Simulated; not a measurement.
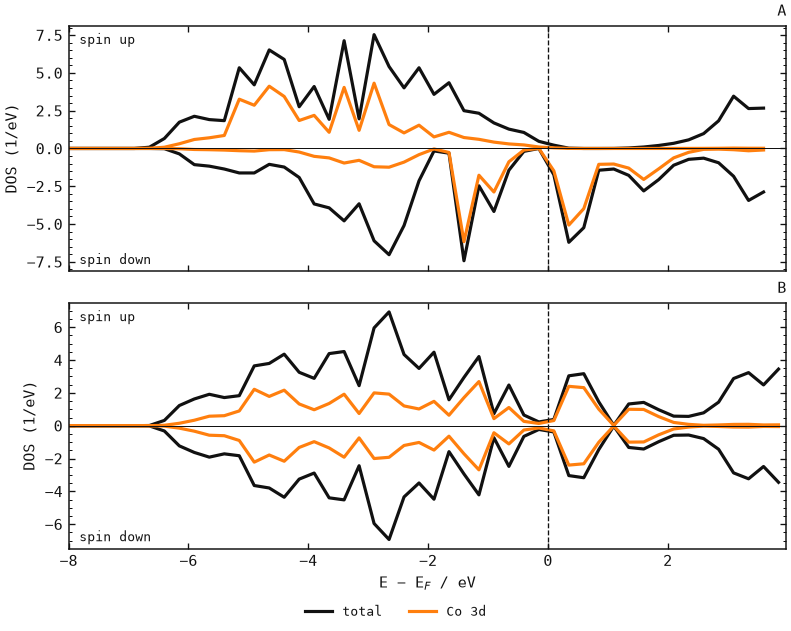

Spin-resolved densities of states of BaCoS2, space group P2/c, 8 atoms in the cell, a database entry, rescaled, in two magnetic states on the same cell (spin down negative; each from its own Fermi level). DFT with r2SCAN, PAW plane waves, spin-polarised, 4×2×4 k mesh, 500 eV cutoff.

Q: Which panel is which state: antiferromagnetic and ferromagnetic?

A: A is ferromagnetic (net moment 5.7 μB, local moments 5.8 μB in all, metal); B is antiferromagnetic (net moment 0.0 μB, local moments 5.4 μB in all, metal). Unequal spin channels mark a net moment; equal ones mean that moments cancel or are absent.

Q: Which of these states is lowest in energy?

A: The two lowest lie within 3 meV an atom, the antiferromagnetic one lower, which is too close to call at this level.

Cost: of two timed runs behind this (inputs of 8 atoms), the shorter took 4.4 min of wall time and the longer 7.7 min, on one thread of Arm Neoverse V1. The hosts were shared, and the program was a development build.
